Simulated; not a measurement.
# A series of single points on AgI

System: AgI (F-43m, 2 atoms in the cell).
Method: Kohn-Sham DFT of a periodic cell, HSE06, built-in PAW, no spin polarisation.

The 5 runs differ only in the geometry, by an even scaling of the cell at fixed fractional positions. The structure derives from an entry of the Crystallography Open Database.

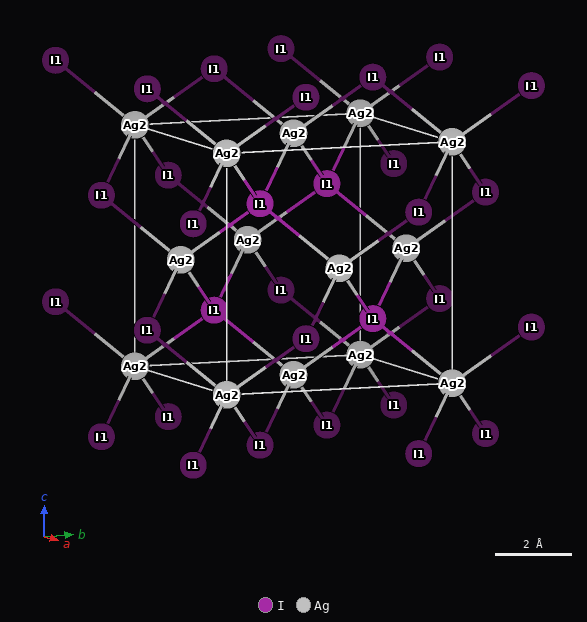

Figure 1. The structure of run 3 (ball-and-stick view of the cell 4 times as large as that of the calculation, set on its symmetry axes, seen slightly off an axis; neighbours outside the cell are drawn fainter; atoms are numbered from 1 in the order of the input).

## Input of run 3
```yaml
crystal:
  lattice:
    - [0.0, 3.214777869, 3.214777869]
    - [3.214777869, 0.0, 3.214777869]
    - [3.214777869, 3.214777869, 0.0]
  atoms:
    - { symbol: I, position: [0.75, 0.75, 0.75] }
    - { symbol: Ag, position: [0.0, 0.0, 0.0] }
hamiltonian:
  xc: hse06
  pseudopotentials: { kind: paw }
kpoints:
  mp_grid: { grid: [4, 4, 4] }
scf:
  occupations: { method: fermi_dirac, width: 0.05 }
output:
  forces: true
  stress: true
  eigenvalues: true
```

Lattice vectors (Å) and fractional positions of run 3:
```
   0.000000    3.214778    3.214778
   3.214778    0.000000    3.214778
   3.214778    3.214778    0.000000
I   0.750000  0.750000  0.750000
Ag  0.000000  0.000000  0.000000
```

Run 4 differs from it as follows:
```diff
-    - [0.0, 3.214777869, 3.214777869]
-    - [3.214777869, 0.0, 3.214777869]
-    - [3.214777869, 3.214777869, 0.0]
+    - [0.0, 3.2579343995, 3.2579343995]
+    - [3.2579343995, 0.0, 3.2579343995]
+    - [3.2579343995, 3.2579343995, 0.0]
```

## Results, with one run withheld

```csv
run,volume per atom (Å³),"free energy per atom, from the lowest run given (meV)",pressure (GPa),gap on the mesh (eV)
1,31.868,56.31,4.85,2.49
2,32.546,37.91,3.86,2.49
3,33.224,23.49,2.97,2.49
4,34.580,?,?,?
5,35.258,0.00,0.86,2.50
```

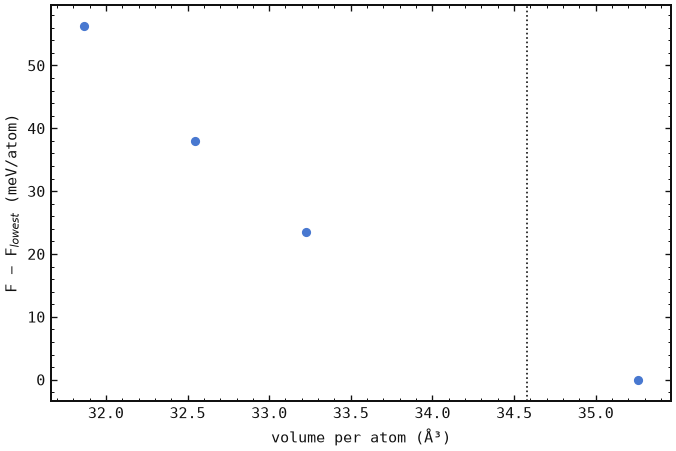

Figure 2. Free energy per atom of the runs given; the dotted line marks run 4.

What should run 4 give?

A quadratic polynomial in V^(−2/3) (the Birch–Murnaghan form), fitted to the 4 runs given, misses them by at most 0.03 meV per atom. With x = V^(−2/3) − 0.09684 Å⁻², it reads F = 24.238 + 9748.1 x + 8.9446e+05 x² (meV per atom). At run 4 it gives 4.81 meV per atom, and the run itself gives 4.90. The slope of the fit gives a pressure −dF/dV of 1.47 GPa there, and the run prints 1.49 GPa. The fit has no minimum inside this range.

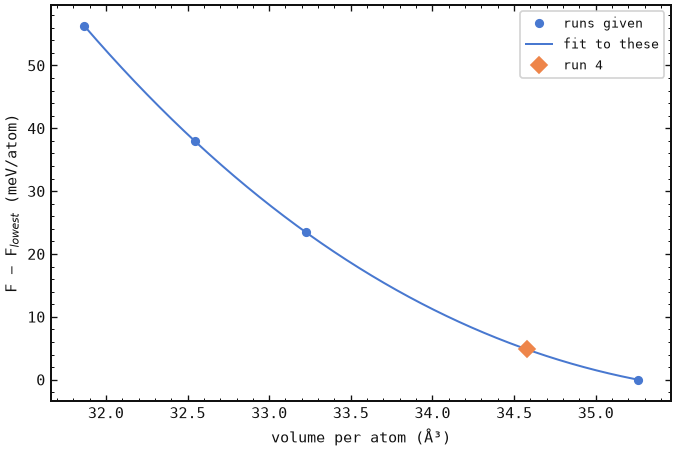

Figure 3. The fit and the withheld run.

## Output, shortened to warnings, some set-up lines, iterations and results (run 4)
```
Warning: output.stress: scf.convergence.dr2_threshold = 1e-7 eV (the SCF's general default) is looser than the 2e-10 eV advised for a printed stress (1e-10 eV for each atom of the cell: 2). What an SCF threshold leaves in a stress goes as its square root, and in the free energy as the threshold itself, and one threshold admits the most on a small cell: of the crystals measured, under no hybrid …
Warning: output.stress: scf.exx.energy_threshold = 1e-6 eV is looser than the 2e-8 eV advised for a stress under a hybrid functional (1e-8 eV for each atom of the cell: 2). Every SCF of the exchange loop can meet its threshold on dr2 while the loop round them stops early: no threshold on dr2 bounds what that leaves in the stress. Set scf.exx.energy_threshold to 2e-8 eV or tighter. The threshold …
Basis set: ecut = 420 eV, 1363 PW (Γ), exchange–correlation on 64×64×64 points (8 copies of the dense FFT grid, shifted against one another)
Symmetry: 24 space group operations
k-points: 8 of 64 (time reversal used)
Initial density: superposition of atomic densities (neutral atoms: chi_scale 0, normalization atom), corrected by the library's trained network
[...]
SCF iter   1: F=—  HF=-15103.971855 eV  |F-HF|=—  |Δ(HF+E_count)|=         —  Δρ=1.11e-3  dr2=8.30e-4  ethr=1.77e-3  ⟨swp⟩=7.9  Hψ=754  notcnv=0
SCF iter   2: F=-15103.972193 eV  HF=-15103.972135 eV  |F-HF|=5.86e-5  |Δ(HF+E_count)|=   2.80e-4  Δρ=3.16e-4  dr2=6.34e-5  ethr=1.75e-7  ⟨swp⟩=2.2  Hψ=869  notcnv=0
SCF 1 stopped early in 2 iterations: F = -15103.972193 eV  dr2 = 6.34e-5
SCF iter   1: F=—  HF=-15112.144625 eV  |F-HF|=—  |Δ(HF+E_count)|=         —  Δρ=7.46e-3  dr2=4.45e-2  ethr=1.76e-6  ⟨swp⟩=6.1  Hψ=774  notcnv=0
SCF iter   2: F=—  HF=-15112.134010 eV  |F-HF|=—  |Δ(HF+E_count)|=   1.06e-2  Δρ=3.38e-3  dr2=6.07e-3  ethr=1.76e-6  ⟨swp⟩=4.8  Hψ=562  notcnv=0
SCF iter   3: F=—  HF=-15112.139862 eV  |F-HF|=—  |Δ(HF+E_count)|=   5.85e-3  Δρ=1.51e-3  dr2=1.27e-3  ethr=1.76e-6  ⟨swp⟩=4.0  Hψ=527  notcnv=0
SCF iter   4: F=—  HF=-15112.139668 eV  |F-HF|=—  |Δ(HF+E_count)|=   1.94e-4  Δρ=6.75e-4  dr2=2.05e-4  ethr=1.76e-6  ⟨swp⟩=3.0  Hψ=364  notcnv=0
SCF iter   5: F=—  HF=-15112.140049 eV  |F-HF|=—  |Δ(HF+E_count)|=   3.82e-4  Δρ=3.91e-4  dr2=9.43e-5  ethr=4.75e-7  ⟨swp⟩=3.5  Hψ=400  notcnv=0
SCF iter   6: F=-15112.140022 eV  HF=-15112.140022 eV  |F-HF|=1.16e-7  |Δ(HF+E_count)|=   2.74e-5  Δρ=3.00e-5  dr2=2.58e-6  ethr=2.56e-7  ⟨swp⟩=3.0  Hψ=384  notcnv=0
SCF 2 stopped early in 6 iterations: F = -15112.140022 eV  dr2 = 2.58e-6
SCF iter   1: F=—  HF=-15112.140065 eV  |F-HF|=—  |Δ(HF+E_count)|=         —  Δρ=4.37e-5  dr2=9.83e-7  ethr=4.20e-7  ⟨swp⟩=5.0  Hψ=452  notcnv=0
SCF iter   2: F=—  HF=-15112.140065 eV  |F-HF|=—  |Δ(HF+E_count)|=   2.79e-8  Δρ=1.64e-5  dr2=1.18e-7  ethr=2.14e-9  ⟨swp⟩=3.8  Hψ=421  notcnv=0
SCF iter   3: F=-15112.140065 eV  HF=-15112.140065 eV  |F-HF|=7.49e-10  |Δ(HF+E_count)|=   1.84e-7  Δρ=2.47e-6  dr2=1.98e-9  ethr=2.67e-10  ⟨swp⟩=4.4  Hψ=449  notcnv=0
SCF 3 converged in 3 iterations: F = -15112.140065 eV  dr2 = 1.98e-9
  Residual-converged pass: ⟨swp⟩=3.1  Hψ=459  notcnv=0  max |occ|·‖R‖ = 2.4e-6 eV (tolerance 2.4e-6 eV)  dr2=2.01e-9  dr2_onsite=5.27e-10  max |Δocc| = 2.0e-18
hybrid outer 2: dexx = +3.655e-7 eV, tail = 2.27e-8 eV, Δε = 3.11e-3 eV (about 1.02e-4 eV left of the loop's levels)
hybrid SCF converged: 2 outer / 9 inner (+2 warm-up), last move |dexx| = 3.65e-7 eV, tail = 2.27e-8 eV
Stability not checked: this state was not tested for a lower state beside it, because the functional holds exact exchange (a hybrid, or Hartree-Fock), whose exchange loop this test does not read (fock_operator; see scf.lower_state_search)
Free energy (F): -15112.140065 eV
Frozen-core exchange: fock
Harris-Foulkes:  -15112.140065 eV  (|F-HF|=7.49e-10)
Internal energy: -15112.140065 eV  (E = F + TS)
E sigma→0 (E₀):  -15112.140065 eV
Fermi energy:    7.204742 eV
--- Per-component energies (eV) ---
  E_band       = -868.338385
  E_kinetic    = 718.227690
  E_local      = -5538.871918  (includes V_loc(G=0)·N_el)
  E_nonlocal   = -6.728084
  E_hartree    = 2623.583304
  E_xc         = -249.663971
  E_vxc        = -287.416298  (∫ρ·V_xc dr)
  E_exx        = -130.479405  (= α·E_x^exact, valence–valence)
  E_paw        = -8661.862445  (= ΣΔE_a)
  E_vpaw       = -739.757782  (= ΣTr[D̂ρ^β])
  E_aug_tail   = 0.000298  (compensation charges beyond the density's cutoff)
  E_ewald      = -3865.409168
  E_core_change = -0.936367  (= ΣΔE_core)
  E_smearing   = -0.000000  (= −TS)
  E_closure    = 0.000000  (closes the sum)
  Σ components = -15112.140065   (vs F -15112.140065, Δ=1.82e-12)
--- Forces (eV/Å), atoms counted from 1 ---
  atom   1  I      0.00000000    -0.00000000    -0.00000000
  atom   2  Ag    -0.00000000     0.00000000     0.00000000
  max |Σ_I F_I| component: 5.71e-18 eV/Å
--- Stress (GPa, compression-positive) ---
        1.485384      -0.000000      -0.000000
        0.000000       1.485384       0.000000
       -0.000000       0.000000       1.485384
  P = ⅓ Tr σ = 1.4854 GPa (14.854 kbar)
```

Warnings of the run: the exchange loop's threshold is looser than advised for the stress; the SCF threshold is looser than advised for the printed stress.

Run times: 5 timed runs behind this (HSE06 single point; inputs of 2 atoms) needed 15 to 31 s of wall time each (median 22 s), on one NVIDIA H100 GPU, with 2 threads of AMD EPYC 7R13 (Zen 3). The hosts were shared, and the program was a development build.
